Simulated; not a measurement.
# Run report: Ti₂O, single-point calculation (part 2 of 2)

The same run, continued: Ti₂O (54 atoms in the cell); DFT PBE, scalar-relativistic, plane waves, PAW, no spin polarisation; cutoff 420 eV, 3×3×1 k-mesh, Gaussian smearing of 0.05 eV. The structure derives from an entry of the Crystallography Open Database.

Log, continued:
```
  k-point 0: bands = ["-41.0025", "-40.9692", "-40.9015", "-40.9015", "-40.9015", "-40.9015", "-40.9015", "-40.9015", "-40.8826", "-40.8826", ... 103 levels left out ..., "-16.9650", "-16.9650", "-16.9512", "-16.9512", "-16.9465", "-16.9465", "-16.9465", "-16.9465", "-16.9314", "-16.9314", "-16.9314", "-16.9314", "-16.9314", "-16.9314", "-16.9302", "-16.9302", "-16.9302", "-16.9302", "-16.9302", "-16.9302", "-16.8874", "-16.8874", "-16.8874", "-16.8874", "-16.8874", "-16.8874", "-16.8559", "-16.8531", "-16.8531",
      "-16.8393", "-16.8393", "-4.9490", "-4.8719", "-4.5657", "-4.5657", "-4.5657", "-4.5657", "-4.5657", "-4.5657", "-4.5568", "-4.5568", "-4.5568", "-4.5568", "-4.5568", "-4.5568", "-4.3995", "-4.3995", "-4.3845", "-4.3845", "8.0463", "8.3098", "8.3098", "8.3098", "8.3098", "8.3098", "8.3098", "8.4249", "8.4249", "8.4249", "8.4249", "8.4249", "8.4249", "8.5304", "8.5813", "8.5813", "8.5813", "8.5813", "8.6615", "8.6615",
      "8.6615", "8.6615", "9.0521", "9.0521", "9.0521", "9.0521", "9.0521", "9.0521", "9.1340", "9.1340", "9.1340", "9.1340", "9.1340", "9.1340", "9.2816", "9.2816", "9.3747", "9.3747", "9.9804", "9.9804", "9.9804", "9.9804", "9.9804", "9.9804", "10.0339", "10.0339", "10.0339", "10.0339", "10.0339", "10.0339", "10.2752", "10.2752", "10.3692", "10.3692", "12.3985", "13.5497", "13.5497", "13.5497", "13.5497", "13.5497",
      "13.5497", "14.1047", "14.1211", "14.1211", "14.1733", "14.1733", "14.1733", "14.1733", "14.1733", "14.1733", "14.4750", "14.4750", "14.5160", "14.6191", "14.6191", "14.6191", "14.6191", "14.6191", "14.6191", "14.8144", "14.8144", "14.8144", "14.8144", "14.8144", "14.8144", "14.8741", "14.8741", "14.8741", "14.8741", "15.2415", "15.2415", "15.2415", "15.2415", "15.2415", "15.2415", "15.2681", "15.2681", "15.2681", "15.2681", "15.5155",
      "15.5155", "15.5155", "15.5155", "15.5155", "15.5155", "15.6834", "16.2282", "16.2282", "16.3706", "16.3706", "16.3706", "16.3706", "16.3706", "16.3706", "16.5062", "16.5811", "16.5811", "17.0297", "17.0297", "17.0297", "17.0297", "17.0297", "17.0297", "17.0649", "17.0649", "17.2914", "17.2914", "17.2914", "17.2914", "17.2914", "17.2914", "17.3771", "17.3771", "17.3771", "17.3771", "17.3771", "17.3771", "17.5041", "17.5041", "17.5405",
      "17.5568", "17.5568", "17.5568", "17.5568", "17.6748", "17.6748", "17.6748", "17.6748", "17.8121", "17.8121", "18.0979"]
  k-point 1: bands = ["-40.9879", "-40.9565", "-40.9496", "-40.9233", "-40.9180", "-40.9180", "-40.8964", "-40.8964", "-40.8738", "-40.8738", ... 103 levels left out ..., "-16.9736", "-16.9736", "-16.9686", "-16.9686", "-16.9681", "-16.9647", "-16.9647", "-16.9555", "-16.9547", "-16.9532", "-16.9439", "-16.9439", "-16.9377", "-16.9377", "-16.9363", "-16.9363", "-16.9316", "-16.9316", "-16.9112", "-16.9100", "-16.9100", "-16.9071", "-16.9044", "-16.9000", "-16.9000", "-16.8959", "-16.8691", "-16.8651", "-16.8633",
      "-16.8479", "-16.8451", "-4.8826", "-4.8248", "-4.7231", "-4.7047", "-4.6101", "-4.6101", "-4.6096", "-4.6096", "-4.4905", "-4.4905", "-4.4813", "-4.4813", "-4.4730", "-4.4568", "-4.4214", "-4.4214", "-4.4162", "-4.4162", "7.9322", "7.9466", "8.1465", "8.1465", "8.2063", "8.2063", "8.2444", "8.2581", "8.2581", "8.2718", "8.2718", "8.6027", "8.6027", "8.6575", "8.6848", "8.7952", "8.7952", "8.9175", "8.9648", "8.9648",
      "9.0260", "9.0830", "9.0830", "9.1213", "9.1213", "9.1699", "9.1699", "9.1775", "9.1799", "9.1799", "9.2045", "9.2119", "9.2119", "9.2170", "9.2582", "9.2582", "9.3525", "9.3525", "9.7247", "9.7247", "9.7327", "9.7327", "9.8571", "9.8728", "9.8884", "9.8884", "9.9541", "9.9554", "9.9554", "9.9600", "10.1495", "10.1642", "10.2420", "10.3145", "12.8145", "13.3385", "13.4473", "13.6385", "13.6385", "13.7293",
      "13.7293", "13.9787", "13.9787", "14.0005", "14.1000", "14.1000", "14.2585", "14.3500", "14.4313", "14.4313", "14.4802", "14.4802", "14.5001", "14.5096", "14.5096", "14.6293", "14.6326", "14.6326", "14.6694", "14.6892", "14.6892", "14.7146", "14.8069", "14.8188", "14.8188", "14.9742", "14.9742", "15.0687", "15.0687", "15.1125", "15.1125", "15.1285", "15.1285", "15.1317", "15.2175", "15.2175", "15.2331", "15.2331", "15.3471", "15.3579",
      "15.3579", "15.4261", "15.4261", "15.4282", "15.6151", "15.7641", "15.8199", "15.9176", "16.2790", "16.2790", "16.3877", "16.4460", "16.6490", "16.7716", "16.7716", "16.8294", "16.8294", "16.8501", "16.9005", "16.9203", "16.9534", "17.0749", "17.0848", "17.0848", "17.1066", "17.1140", "17.1140", "17.2584", "17.2943", "17.2943", "17.3221", "17.3736", "17.4165", "17.4165", "17.4537", "17.4537", "17.5095", "17.5095", "17.5661", "17.6357",
      "17.6474", "17.6474", "17.6759", "17.6759", "17.6892", "17.6892", "17.7176", "17.7272", "17.7298", "17.7840", "17.7951"]
  k-point 2: bands = ["-40.9615", "-40.9615", "-40.9615", "-40.9335", "-40.9335", "-40.9335", "-40.8775", "-40.8775", "-40.8775", "-40.8628", ... 103 levels left out ..., "-16.9694", "-16.9669", "-16.9669", "-16.9669", "-16.9651", "-16.9651", "-16.9651", "-16.9579", "-16.9579", "-16.9579", "-16.9506", "-16.9506", "-16.9506", "-16.9493", "-16.9493", "-16.9493", "-16.9485", "-16.9485", "-16.9485", "-16.9300", "-16.9300", "-16.9300", "-16.8988", "-16.8988", "-16.8988", "-16.8743", "-16.8743", "-16.8743", "-16.8568",
      "-16.8568", "-16.8568", "-4.7702", "-4.7702", "-4.7702", "-4.7409", "-4.7409", "-4.7409", "-4.4950", "-4.4950", "-4.4950", "-4.4921", "-4.4921", "-4.4921", "-4.4423", "-4.4423", "-4.4423", "-4.4337", "-4.4337", "-4.4337", "7.9751", "7.9751", "7.9751", "7.9883", "7.9883", "7.9883", "8.3436", "8.3436", "8.3436", "8.4704", "8.4704", "8.4704", "8.5659", "8.5659", "8.5659", "8.8547", "8.8547", "8.8547", "9.1732", "9.1732",
      "9.1732", "9.1971", "9.1971", "9.1971", "9.2152", "9.2152", "9.2152", "9.2539", "9.2539", "9.2539", "9.2674", "9.2674", "9.2674", "9.4222", "9.4222", "9.4222", "9.4837", "9.4837", "9.4837", "9.5931", "9.5931", "9.5931", "9.6307", "9.6307", "9.6307", "9.6662", "9.6662", "9.6662", "10.1123", "10.1123", "10.1123", "10.1839", "10.1839", "10.1839", "13.3170", "13.3170", "13.3170", "13.5272", "13.5272", "13.5272",
      "13.9878", "13.9878", "13.9878", "14.0719", "14.0719", "14.0719", "14.3716", "14.3716", "14.3716", "14.4878", "14.4878", "14.4878", "14.6342", "14.6342", "14.6342", "14.6474", "14.6474", "14.6474", "14.6984", "14.6984", "14.6984", "14.7077", "14.7077", "14.7077", "14.7287", "14.7287", "14.7287", "15.0485", "15.0485", "15.0485", "15.1002", "15.1002", "15.1002", "15.1172", "15.1172", "15.1172", "15.3462", "15.3462", "15.3462", "15.4281",
      "15.4281", "15.4281", "15.5197", "15.5197", "15.5197", "15.8834", "15.8834", "15.8834", "16.0057", "16.0057", "16.0057", "16.7003", "16.7003", "16.7003", "16.8829", "16.8829", "16.8829", "17.0481", "17.0481", "17.0481", "17.1283", "17.1283", "17.1283", "17.1533", "17.1533", "17.1533", "17.2920", "17.2920", "17.2920", "17.3040", "17.3040", "17.3040", "17.4207", "17.4207", "17.4207", "17.5072", "17.5072", "17.5072", "17.5164", "17.5164",
      "17.5164", "17.5420", "17.5420", "17.5420", "17.5547", "17.5547", "17.5547", "17.6821", "17.6821", "17.6821", "17.7251"]
```

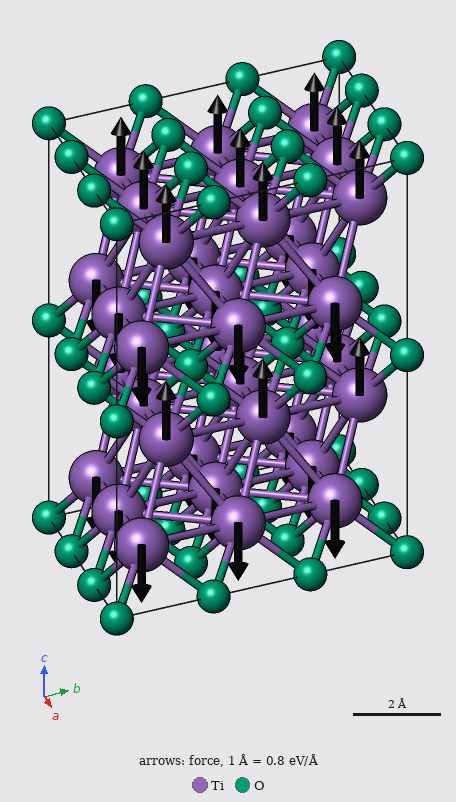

*Forces on the atoms as black arrows (ball-and-stick view of the cell of the calculation, seen slightly off an axis).*

The largest act on all 36 Ti atoms (1.11 eV/Å). Atoms are counted from 1 in the order of the input and aren't labelled in the picture. 

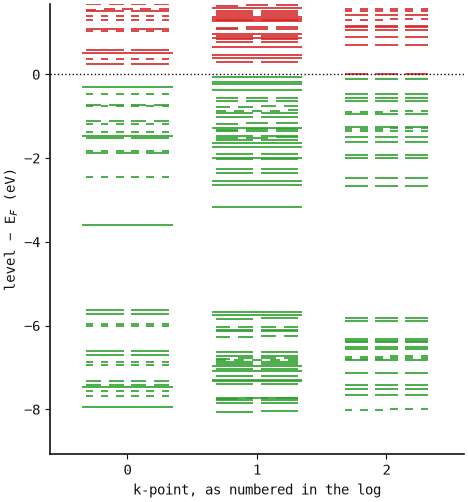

*Kohn–Sham levels near the Fermi level (dotted) at the few k-points that the log prints; levels within 0.02 eV of each other stand side by side.*

The system is metallic on the full mesh.

The run was set up as follows.

The input:
```yaml
crystal:
  lattice:
    - [8.7582, 0.0, 0.0]
    - [-4.3791, 7.584824, 0.0]
    - [0.0, 0.0, 9.426]
  atoms:
    - { symbol: Ti, position: [0.222222, 0.111111, 0.13937] }
    - { symbol: Ti, position: [0.222222, 0.111111, 0.63937] }
    - { symbol: Ti, position: [0.222222, 0.444444, 0.13937] }
    - { symbol: Ti, position: [0.222222, 0.444444, 0.63937] }
    - { symbol: Ti, position: [0.222222, 0.777778, 0.13937] }
    - { symbol: Ti, position: [0.222222, 0.777778, 0.63937] }
    - { symbol: Ti, position: [0.555556, 0.111111, 0.13937] }
    - { symbol: Ti, position: [0.555556, 0.111111, 0.63937] }
    - { symbol: Ti, position: [0.555556, 0.444444, 0.13937] }
    - { symbol: Ti, position: [0.555556, 0.444444, 0.63937] }
    - { symbol: Ti, position: [0.555556, 0.777778, 0.13937] }
    - { symbol: Ti, position: [0.555556, 0.777778, 0.63937] }
    - { symbol: Ti, position: [0.888889, 0.111111, 0.13937] }
    - { symbol: Ti, position: [0.888889, 0.111111, 0.63937] }
    - { symbol: Ti, position: [0.888889, 0.444444, 0.13937] }
    - { symbol: Ti, position: [0.888889, 0.444444, 0.63937] }
    - { symbol: Ti, position: [0.888889, 0.777778, 0.13937] }
    - { symbol: Ti, position: [0.888889, 0.777778, 0.63937] }
    - { symbol: Ti, position: [0.111111, 0.222222, 0.36063] }
    - { symbol: Ti, position: [0.111111, 0.222222, 0.86063] }
    - { symbol: Ti, position: [0.111111, 0.555556, 0.36063] }
    - { symbol: Ti, position: [0.111111, 0.555556, 0.86063] }
    - { symbol: Ti, position: [0.111111, 0.888889, 0.36063] }
    - { symbol: Ti, position: [0.111111, 0.888889, 0.86063] }
    - { symbol: Ti, position: [0.444444, 0.222222, 0.36063] }
    - { symbol: Ti, position: [0.444444, 0.222222, 0.86063] }
    - { symbol: Ti, position: [0.444444, 0.555556, 0.36063] }
    - { symbol: Ti, position: [0.444444, 0.555556, 0.86063] }
    - { symbol: Ti, position: [0.444444, 0.888889, 0.36063] }
    - { symbol: Ti, position: [0.444444, 0.888889, 0.86063] }
    - { symbol: Ti, position: [0.777778, 0.222222, 0.36063] }
    - { symbol: Ti, position: [0.777778, 0.222222, 0.86063] }
    - { symbol: Ti, position: [0.777778, 0.555556, 0.36063] }
    - { symbol: Ti, position: [0.777778, 0.555556, 0.86063] }
    - { symbol: Ti, position: [0.777778, 0.888889, 0.36063] }
    - { symbol: Ti, position: [0.777778, 0.888889, 0.86063] }
    - { symbol: O, position: [0.0, 0.0, 0.0] }
    - { symbol: O, position: [0.0, 0.0, 0.5] }
    - { symbol: O, position: [0.0, 0.333333, 0.0] }
    - { symbol: O, position: [0.0, 0.333333, 0.5] }
    - { symbol: O, position: [0.0, 0.666667, 0.0] }
    - { symbol: O, position: [0.0, 0.666667, 0.5] }
    - { symbol: O, position: [0.333333, 0.0, 0.0] }
    - { symbol: O, position: [0.333333, 0.0, 0.5] }
    - { symbol: O, position: [0.333333, 0.333333, 0.0] }
    - { symbol: O, position: [0.333333, 0.333333, 0.5] }
    - { symbol: O, position: [0.333333, 0.666667, 0.0] }
    - { symbol: O, position: [0.333333, 0.666667, 0.5] }
    - { symbol: O, position: [0.666667, 0.0, 0.0] }
    - { symbol: O, position: [0.666667, 0.0, 0.5] }
    - { symbol: O, position: [0.666667, 0.333333, 0.0] }
    - { symbol: O, position: [0.666667, 0.333333, 0.5] }
    - { symbol: O, position: [0.666667, 0.666667, 0.0] }
    - { symbol: O, position: [0.666667, 0.666667, 0.5] }
basis:
  ecutwfc: 420
  fft_grid_basis: typed
kpoints:
  mp_grid: { grid: [3, 3, 1] }
hamiltonian:
  xc: pbe
  pseudopotentials: { kind: paw }
scf:
  occupations: { method: gaussian, width: 0.05 }
output:
  forces: true
  stress: false
  eigenvalues: true
  bader: false
  write_density: true
  volumetric_format: npy
```

Launch command:
```bash
dft run input.yaml --threads 8 --pin off --max-ram 16384MiB --backend cpu --events-out ev --progress --plain --runs-dir out
```

Key numbers:

```json
{"quantity": "outcome", "value": "converged"}
{"quantity": "space group (tolerance 0.01 Å)", "value": "P-3m1 (164)"}
{"quantity": "electrons treated", "value": "540"}
{"quantity": "free energy", "value": "−100252.8180 eV"}
{"quantity": "Fermi energy", "value": "15.992 eV"}
{"quantity": "gap on the k-point mesh", "value": "none (metallic)"}
{"quantity": "largest force (length of the vector)", "value": "1.113 eV/Å"}
{"quantity": "hardware", "value": "8 threads of Arm Neoverse V1, 24 GiB of memory available, shared host"}
{"quantity": "wall time", "value": "7.9 s (CPU time 59 s)"}
{"quantity": "peak memory", "value": "3.1 GiB"}
```

Notes:

Warnings of the run: the structure was made exactly symmetric. The k-point mesh is coarse for a cell of this size, so the results may not be converged.
